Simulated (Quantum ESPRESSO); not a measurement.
Single-point calculation, with input and output: CdO (part 2 of 2)

Continued. System: CdO (P6₃mc, 4 atoms in the cell). Method: Kohn-Sham DFT of a periodic cell, PBEsol, GBRV 1.5 PBEsol, no spin polarisation (Quantum ESPRESSO 7.5); cutoff 612.26 eV, 8×8×5 k-mesh, fermi-dirac of 0.05 eV. The structure derives from a Materials Project entry. The volume is scaled by 0.96.

Geometry of the input (Å; fractional positions):
```
3.5946  0.0000  0.0000
-1.7973  3.1131  0.0000
0.0000  0.0000  5.6511
Cd 0.3333  0.6667  0.9987
Cd 0.6667  0.3333  0.4987
O  0.3333  0.6667  0.3862
O  0.6667  0.3333  0.8862
```

## Log, continued
```
    -9.7065  -9.6013   0.1274   0.1274   0.1821   0.1821   0.2766   0.5379
     1.0974   1.0974   1.1860   1.1860   4.4768   5.3805   6.7544   6.7544
     6.9731   6.9731   8.9178   9.9559  15.3718  16.9920  18.9860  18.9860
    19.1997  19.1997

          k = 0.0000 0.1443 0.0000 (  2181 PWs)   bands (ev):

    -9.7881  -9.4745   0.0964   0.1498   0.2580   0.3169   0.3508   0.9357
     0.9664   1.1169   1.2657   1.5464   3.0847   5.9623   6.2325   6.3228
     6.9730   7.1029   8.0475  11.7408  13.9237  17.4366  18.8501  18.8799
    20.1014  20.4937

          k = 0.0000 0.1443 0.1272 (  2187 PWs)   bands (ev):

    -9.7556  -9.5015   0.1053   0.1589   0.2457   0.2930   0.3212   0.9221
     0.9935   1.0039   1.2462   1.3578   3.6087   5.8317   6.1604   6.3997
     6.9425   7.0310   8.4158  11.2858  14.3795  17.5195  18.6302  18.8598
    19.0736  19.7713

          k = 0.0000 0.1443 0.2544 (  2181 PWs)   bands (ev):

    -9.6728  -9.5755   0.1440   0.1930   0.2071   0.2548   0.3112   0.5312
     1.0928   1.1029   1.1855   1.2240   4.5021   5.2779   6.3769   6.5988
     6.7010   6.8401   9.3009  10.3446  15.4381  16.9351  17.9143  18.3212
    18.9607  19.2682

          k = 0.0000 0.2887 0.0000 (  2171 PWs)   bands (ev):

    -9.6834  -9.4385   0.1522   0.2639   0.3673   0.4969   0.5568   0.8634
     0.9974   1.0102   1.2842   1.6541   3.4498   4.8718   5.4686   5.8685
     6.7211   6.8183   9.2287  12.8439  14.1288  15.5538  17.5225  18.8544
    18.9939  20.1223

          k = 0.0000 0.2887 0.1272 (  2169 PWs)   bands (ev):

    -9.6571  -9.4587   0.1572   0.2852   0.3216   0.4746   0.5216   0.8219
     0.9873   1.0269   1.2587   1.5046   3.8066   4.9315   5.4353   5.9659
     6.7036   6.7338   9.4370  12.2218  14.5562  15.7340  17.2877  18.8246
    18.8749  19.7994

          k = 0.0000 0.2887 0.2544 (  2162 PWs)   bands (ev):

    -9.5909  -9.5150   0.1889   0.2534   0.3471   0.4371   0.4556   0.5636
     1.1019   1.1409   1.1903   1.3159   4.3598   4.7625   5.8074   6.2137
     6.3994   6.5067  10.1229  11.1498  15.2354  15.8497  17.0839  17.8815
    18.9922  19.3035

          k = 0.0000 0.4330 0.0000 (  2184 PWs)   bands (ev):

    -9.5694  -9.4130   0.1914   0.3349   0.5503   0.7639   0.7834   0.8346
     1.0628   1.1089   1.3023   1.6499   3.6185   4.0490   4.8112   5.3907
     6.3580   6.5096  10.5816  13.7141  13.8899  14.5701  16.5927  17.8227
    19.0130  19.7360

          k = 0.0000 0.4330 0.1272 (  2177 PWs)   bands (ev):

    -9.5513  -9.4245   0.1787   0.3741   0.4443   0.7392   0.7567   0.8180
     1.1044   1.1215   1.2744   1.5668   3.6075   4.1328   5.0309   5.5103
     6.4133   6.4204  10.6694  12.9751  14.0694  14.8077  16.5681  18.2262
    19.0153  19.5619

          k = 0.0000 0.4330 0.2544 (  2175 PWs)   bands (ev):

    -9.5068  -9.4583   0.1822   0.2773   0.4812   0.6218   0.7294   0.7555
     1.1590   1.2153   1.2455   1.4094   3.7453   3.9750   5.7126   5.8084
     6.1520   6.2878  11.0952  11.9487  14.3152  14.6761  17.0251  18.0260
    19.0705  19.2599

          k = 0.0000-0.5774 0.0000 (  2168 PWs)   bands (ev):

    -9.5142  -9.4109   0.1908   0.3503   0.6555   0.7472   0.8802   1.0068
     1.1868   1.3115   1.3224   1.4443   3.3413   3.8750   4.7252   5.1809
     6.1386   6.3738  11.5812  12.8437  14.2691  14.4514  16.3062  17.5407
    19.1192  19.5463

          k = 0.0000-0.5774 0.1272 (  2186 PWs)   bands (ev):

    -9.5010  -9.4173   0.1720   0.3971   0.4962   0.7668   0.8311   1.0438
     1.1914   1.2832   1.3199   1.4439   3.3050   3.7625   5.0903   5.3111
     6.2442   6.2726  11.5722  12.7100  14.1024  14.2681  16.4471  18.0668
    19.1066  19.4283

          k = 0.0000-0.5774 0.2544 (  2178 PWs)   bands (ev):

    -9.4697  -9.4377   0.1696   0.2761   0.5254   0.6938   0.8376   0.9575
     1.2064   1.2365   1.3775   1.4280   3.3616   3.5436   5.6319   5.7768
     5.9972   6.2367  11.7527  12.2669  13.9126  13.9619  17.0561  18.0692
    19.1148  19.2248

          k = 0.1250 0.2165 0.0000 (  2181 PWs)   bands (ev):

    -9.7147  -9.4483   0.1548   0.2140   0.3574   0.3904   0.5133   0.8923
     0.9730   1.0232   1.2779   1.6367   3.3429   5.4087   5.4106   6.0322
     6.8141   6.8558   8.9162  12.5526  14.0839  16.2572  17.3543  19.1155
    19.3296  20.7084

          k = 0.1250 0.2165 0.1272 (  2176 PWs)   bands (ev):

    -9.6865  -9.4706   0.1654   0.2286   0.3225   0.3628   0.4835   0.8459
     0.9680   1.0207   1.2542   1.4739   3.7653   5.2988   5.5454   6.0658
     6.7708   6.7850   9.1618  11.9833  14.5429  16.3396  17.4834  18.5284
    18.8084  20.1356

          k = 0.1250 0.2165 0.2544 (  2166 PWs)   bands (ev):

    -9.6151  -9.5324   0.2118   0.2594   0.2976   0.3080   0.4313   0.5381
     1.0974   1.1232   1.1897   1.2923   4.4560   4.9718   5.9512   6.2551
     6.4875   6.5465   9.9049  10.9435  15.4210  16.3097  17.4193  17.4626
    18.7401  19.3111

          k = 0.1250 0.3608 0.0000 (  2172 PWs)   bands (ev):

    -9.6049  -9.4187   0.2211   0.3040   0.5247   0.5833   0.7610   0.8467
     0.9827   1.0586   1.2989   1.6838   3.6672   4.4333   4.9211   5.3630
     6.4649   6.5181  10.1858  13.5212  14.4254  14.8923  16.6198  17.8175
    18.7619  19.8123

          k = 0.1250 0.3608 0.1272 (  2167 PWs)   bands (ev):

    -9.5840  -9.4331   0.2302   0.3181   0.4511   0.5565   0.7200   0.8046
     0.9935   1.1019   1.2763   1.5787   3.8105   4.4820   5.0866   5.4556
     6.3704   6.5429  10.3256  12.8819  14.5512  15.1337  16.8249  17.6548
    18.2991  20.1309

          k = 0.1250 0.3608 0.2544 (  2166 PWs)   bands (ev):

    -9.5322  -9.4744   0.2481   0.3102   0.4330   0.5098   0.6180   0.6258
     1.1439   1.1657   1.2497   1.3991   4.0655   4.3224   5.6610   5.7753
     6.1056   6.3599  10.8629  11.8063  14.8831  15.2358  16.7339  17.2244
    18.6353  19.6770

          k = 0.1250 0.5052 0.0000 (  2181 PWs)   bands (ev):

    -9.5151  -9.4108   0.2054   0.3632   0.6954   0.8114   0.8167   0.9666
     1.1384   1.1441   1.3554   1.6065   3.4682   3.9574   4.6623   5.0517
     6.0611   6.2573  11.5411  13.4233  14.2193  14.5853  16.4425  17.4604
    18.4880  18.9182

          k = 0.1250 0.5052 0.1272 (  2179 PWs)   bands (ev):

    -9.5019  -9.4174   0.2154   0.3759   0.5453   0.7788   0.8162   0.9572
     1.1308   1.1758   1.3653   1.5767   3.4395   3.8870   4.8848   5.2898
     6.0354   6.2764  11.5903  13.2254  14.0105  14.5775  16.2521  17.8071
    18.2067  19.3104

          k = 0.1250 0.5052 0.2544 (  2176 PWs)   bands (ev):

    -9.4703  -9.4380   0.2284   0.3262   0.4990   0.6717   0.8072   0.8567
     1.1700   1.1940   1.4215   1.5051   3.5115   3.6931   5.3055   5.7101
     5.8897   6.2701  11.8888  12.5538  14.0266  14.3092  16.3581  17.0352
    19.2310  19.8416

          k = 0.2500 0.4330 0.0000 (  2165 PWs)   bands (ev):

    -9.5160  -9.4108   0.1964   0.4520   0.6609   0.7834   0.8738   0.9603
     1.0077   1.1078   1.3640   1.7047   3.6534   4.0252   4.5708   4.8947
     5.9998   6.1453  11.5408  13.9193  14.4794  14.6210  16.5610  17.2476
    17.3991  19.5617

          k = 0.2500 0.4330 0.1272 (  2177 PWs)   bands (ev):

    -9.5027  -9.4174   0.2437   0.4074   0.6040   0.6915   0.8495   0.8916
     1.0398   1.1604   1.3791   1.6625   3.6460   3.9981   4.6627   5.2113
     5.8785   6.2532  11.6324  13.6615  14.4064  14.5386  16.3228  16.7898
    17.7408  20.2430

          k = 0.2500 0.4330 0.2544 (  2179 PWs)   bands (ev):

    -9.4709  -9.4383   0.3331   0.3415   0.5214   0.6327   0.7382   0.7456
     1.1453   1.1824   1.4502   1.5623   3.7164   3.8640   5.0096   5.4317
     5.9208   6.2798  12.0198  12.7951  14.5800  14.6738  15.7462  15.9003
    19.1469  20.5917

          k = 0.2500 0.5774 0.0000 (  2180 PWs)   bands (ev):

    -9.4651  -9.4223   0.1729   0.5180   0.7098   0.8726   0.9179   0.9817
     1.0915   1.1547   1.5433   1.6080   3.5613   3.8687   4.0557   5.3027
     5.6607   5.8805  12.6752  13.4243  14.2629  14.5862  16.5341  17.1652
    18.0046  18.4566

          k = 0.2500 0.5774 0.1272 (  2169 PWs)   bands (ev):

    -9.4576  -9.4229   0.2302   0.4635   0.5869   0.8399   0.9082   0.9814
     1.0962   1.0990   1.5753   1.6311   3.5419   3.7809   4.2270   5.5637
     5.5644   6.0009  12.7565  13.4569  14.3081  14.4063  15.6591  16.4628
    18.6054  19.3877

          k = 0.2500 0.5774 0.2544 (  2191 PWs)   bands (ev):

    -9.4413  -9.4281   0.3408   0.4122   0.4525   0.6731   0.8998   0.9117
     1.0930   1.1007   1.6300   1.6527   3.5474   3.6358   4.6706   5.1817
     6.0210   6.1911  13.0745  13.4680  14.1288  14.1999  14.9482  15.4727
    19.9792  20.6166

     the Fermi energy is     7.2798 ev

!    total energy              =    -293.42369820 Ry
     estimated scf accuracy    <          2.0E-10 Ry
     smearing contrib. (-TS)   =      -0.00008475 Ry
     internal energy E=F+TS    =    -293.42361345 Ry

     The total energy is F=E-TS. E is the sum of the following terms:
     one-electron contribution =     -69.63175582 Ry
     hartree contribution      =      66.84576903 Ry
     xc contribution           =     -92.57433066 Ry
     ewald contribution        =    -198.06329600 Ry

     convergence has been achieved in   9 iterations

     Computing stress (Cartesian axis) and pressure

     negative rho (up, down):  4.306E-02 0.000E+00
          total   stress  (Ry/bohr**3)                   (kbar)     P=       30.02
   0.00021192   0.00000000   0.00000000           31.18        0.00        0.00
   0.00000000   0.00021192   0.00000000            0.00       31.18        0.00
   0.00000000   0.00000000   0.00018840            0.00        0.00       27.72

=------------------------------------------------------------------------------=
   JOB DONE.
=------------------------------------------------------------------------------=
```

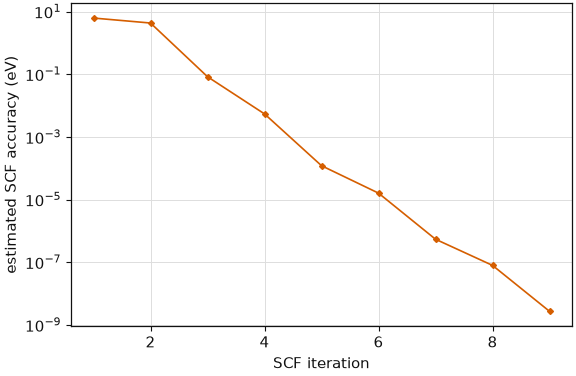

Figure 1. Convergence of the self-consistent field: estimated SCF accuracy against the iteration. The field takes 9 iterations in all.

Time and hardware: the PBEsol single point behind this (4 atoms in its input) needed 19 s on 2 MPI ranks of Arm Neoverse V1. The command was `OMP_NUM_THREADS=1 mpirun -n 2 pw.x -nk 2 -in pw.in > pw.out`. The host was shared, so the time is rough.
